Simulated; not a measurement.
Read the following structure.

```
Cu Pd
1.0
     3.72200    0.00000    0.00000
     0.00000    3.72200    0.00000
     0.00000    0.00000    3.72200
Cu Pd
3 1
Direct
  0.00000 0.50000 0.50000
  0.50000 0.00000 0.50000
  0.50000 0.50000 0.00000
  0.00000 0.00000 0.00000
```

What would you see if this were drawn?

Answer. The compound is Cu3Pd. Its lattice is primitive cubic, its space group Pm-3m (No. 221). The structure is of the kind named Cu₃Au (L1₂) type. One cell contains 3 Cu, 1 Pd, 4 atoms in all. Cu is linked to eight Cu and four Pd in a cuboctahedral arrangement (2.63 Å to Cu, 2.63 Å to Pd). Pd bonds to twelve Cu in a cuboctahedral arrangement at 2.63 Å. The bonds build a three-dimensional framework.

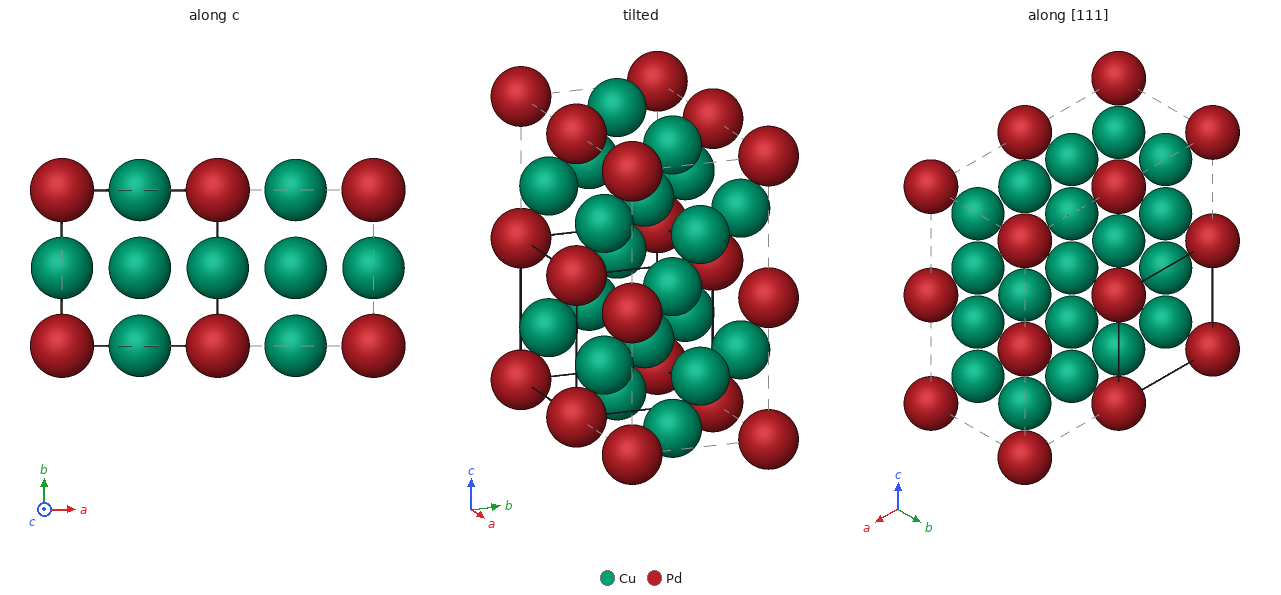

A spheres-only rendering, viewed along the c axis, slightly off an axis and along [111]. Shown are 2×1×2 repeats of the conventional unit cell, one of them outlined in solid lines. Colours: copper teal, palladium red.

The structure was taken from a structure as deposited in the Crystallography Open Database. Earlier steps of the study may have refined or changed the cell and positions. The program was used for an electronic-structure calculation on it.

Cost: the run behind this (4 atoms in its input) took 45 s (wall time) on one thread (processor not recorded). The program was a development build.
